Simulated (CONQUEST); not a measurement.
## A series of single points on SnAs

System: SnAs (4 atoms in the cell).
Method: Kohn-Sham DFT of a periodic cell, PBEsol, PseudoDojo NC PBEsol, no spin polarisation (CONQUEST 1.3).

The 7 runs differ only in the geometry, by an even scaling of the cell at fixed fractional positions. The structure derives from an entry of the Crystallography Open Database.

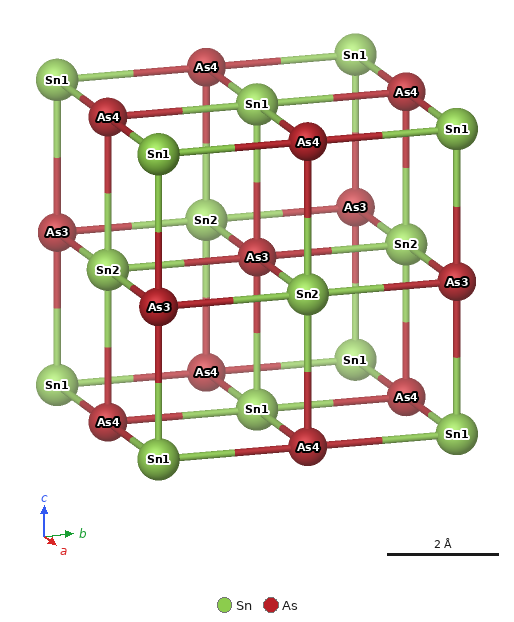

Figure 1. The structure of run 4 (ball-and-stick view of the cell 2 times as large as that of the calculation, set on its symmetry axes, seen slightly off an axis; atoms are numbered from 1 in the order of the input). An atom can appear more than once, as a periodic image.

### Input of run 4
```
IO.Title SnAs
IO.Coordinates coords.dat
IO.FractionalAtomicCoords T
IO.Iprint 2
IO.Iprint_init 1
General.NumberOfSpecies 2
General.PseudopotentialType hamann
AtomMove.TypeOfRun static
AtomMove.FullStress T
Grid.PointsAlongX 40
Grid.PointsAlongY 40
Grid.PointsAlongZ 60
DM.SolutionMethod diagon
Diag.MPMesh T
Diag.GammaCentred T
Diag.MPMeshX 7
Diag.MPMeshY 7
Diag.MPMeshZ 5
Diag.kT 0.00183747
minE.SCTolerance 1e-6
SC.MaxIters 100
IO.AtomChargeOutput T
%block ChemicalSpeciesLabel
1 118.710 Sn
2 74.920 As
%endblock
```

Command:
```bash
OMP_NUM_THREADS=1 Conquest
```

Lattice vectors (Å) and fractional positions of run 4:
```
   4.017074    0.000000    0.000000
   0.000000    4.017074    0.000000
   0.000000    0.000000    5.681000
Sn  0.000000  0.000000  0.000000
Sn  0.500000  0.500000  0.500000
As  0.000000  0.000000  0.500000
As  0.500000  0.500000  0.000000
```

Run 6 has the same physical settings and fractional positions; its lattice vectors (Å) are:
```
   4.069936    0.000000    0.000000
   0.000000    4.069936    0.000000
   0.000000    0.000000    5.755759
```

### Results, with one run withheld

| run | volume per atom (Å³) | free energy per atom, from the lowest run given (meV) | pressure (GPa) |
| --- | --- | --- | --- |
| 1 | 21.543 | 48.09 | 7.96 |
| 2 | 22.002 | 27.98 | 6.14 |
| 3 | 22.460 | 13.32 | 4.13 |
| 4 | 22.918 | 4.10 | 2.36 |
| 5 | 23.377 | 0.00 | 0.52 |
| 6 | 23.835 | ? | ? |
| 7 | 24.294 | 4.11 | −1.96 |

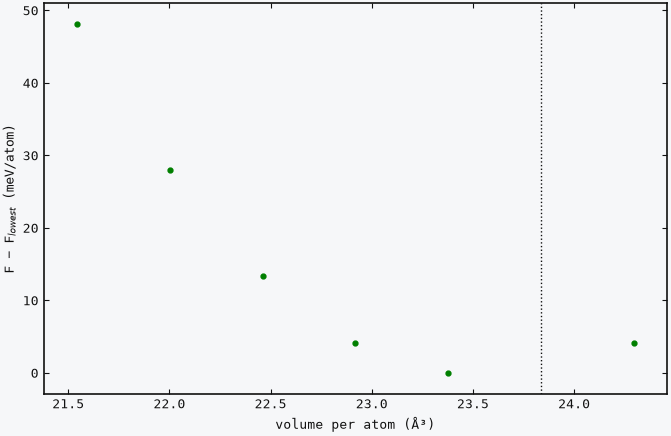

Figure 2. Free energy per atom of the runs given; the dotted line marks run 6.

Estimate the energy of run 6 from the others.

A cubic polynomial in V^(−2/3) (the Birch–Murnaghan form), fitted to the 6 runs given, misses them by at most 0.14 meV per atom. With x = V^(−2/3) − 0.12460 Å⁻², it reads F = 7.2518 + 5157.1 x + 8.4196e+05 x² − 1.515e+06 x³ (meV per atom). At run 6 it gives −0.02 meV per atom, and the run itself gives 0.25. The slope of the fit gives a pressure −dF/dV of −0.76 GPa there, and the run prints −0.70 GPa. The two needn't agree exactly: the fit is approximate, and the printed stress carries an error of its own. The fit has its minimum at 23.594 Å³ per atom, where V d²F/dV² gives 76.3 GPa: the bulk modulus at this level, since symmetry fixes the shape and the positions.

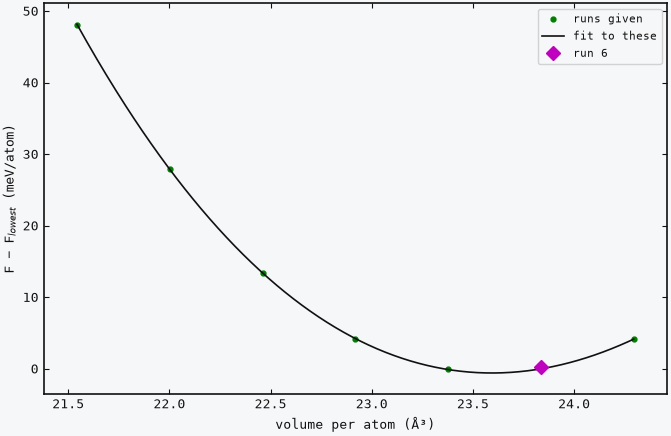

Figure 3. The fit and the withheld run.

### Some lines of the output (run 6)
```
[...]
          DFT Total Energy                 :      -369.079314303793751 Ha
          Free Energy (E-TS)               :      -369.092816951284249 Ha
          DFT Total Energy                 :      -369.091172834462100 Ha
          Free Energy (E-TS)               :      -369.092099508917670 Ha
          DFT Total Energy                 :      -369.091586868643049 Ha
          Free Energy (E-TS)               :      -369.092047832123569 Ha
          DFT Total Energy                 :      -369.091618359279494 Ha
          Free Energy (E-TS)               :      -369.092047299704689 Ha
          DFT Total Energy                 :      -369.091618559303697 Ha
          Free Energy (E-TS)               :      -369.092047481587883 Ha
          DFT Total Energy                 :      -369.091618741463037 Ha
      | Free Energy as E-TS      =      -369.092047481587883 Ha
      |* DFT total energy        =      -369.091618741463037 Ha
    force: Average pressure:     -0.70067213 GPa
```

Notes: With a small basis of atomic orbitals these values can differ much from converged plane-wave results.

Run times: 7 timed runs behind this (PBEsol equation of state) took 43 to 52 s of wall time each (median 48 s), on one thread of Intel Xeon Platinum 8488C (Sapphire Rapids). The hosts were shared with other jobs.
